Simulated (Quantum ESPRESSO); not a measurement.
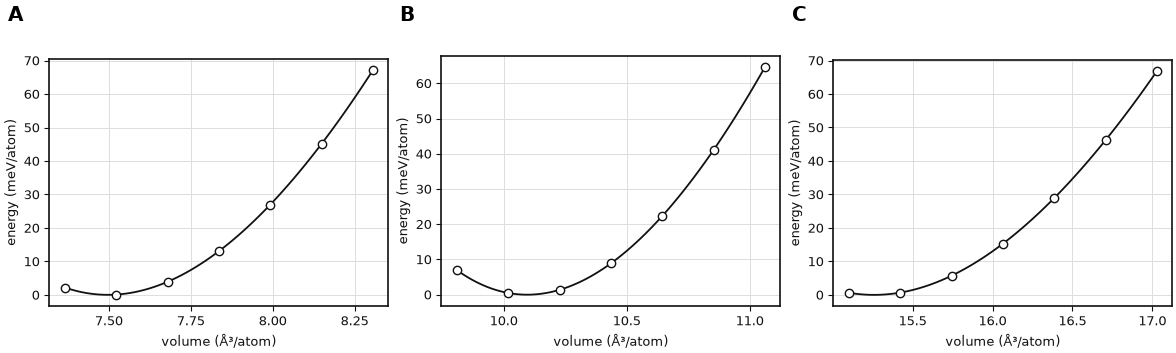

Each panel shows the energy against volume for one of these solids: CO₂, I-42d (No. 122); TiAl, Pm-3m (No. 221); TiO₂, P4_2/mnm (No. 136).

Method: plane-wave DFT, no spin polarisation; energies at scaled volumes of the given cell, shape and fractions fixed, counted from the fit's minimum, third-order Birch-Murnaghan fit (Quantum ESPRESSO 7.5). Level: LDA.

> Which panel belongs to which solid?

A is CO₂ (energy from 0.08 meV/atom to 67.14 meV/atom, V0 7.497 Å³/atom, B0 295 GPa); B is TiO₂ (energy from 0.50 meV/atom to 64.56 meV/atom, V0 10.1 Å³/atom, B0 263 GPa); C is TiAl (energy from 0.64 meV/atom to 66.85 meV/atom, V0 15.26 Å³/atom, B0 125 GPa).

For CO₂, limits of the calculation: the atomic fractions, and in a volume scan the shape, are frozen while scaling, which makes layered, chain and framework solids too stiff.

For TiO₂, limits of the calculation: the atomic fractions, and in a volume scan the shape, are frozen while scaling, which makes layered, chain and framework solids too stiff.

Wall times: LDA single point (6 runs, 6 atoms), 13 to 15 s each; LDA equation of state (3 runs, 2 to 6 atoms), 39 s to 4.1 min each. They ran on 2 MPI ranks of various Arm Neoverse and Intel Xeon processors. This isn't a like-for-like benchmark. The hosts were shared with other jobs, which can slow a run.
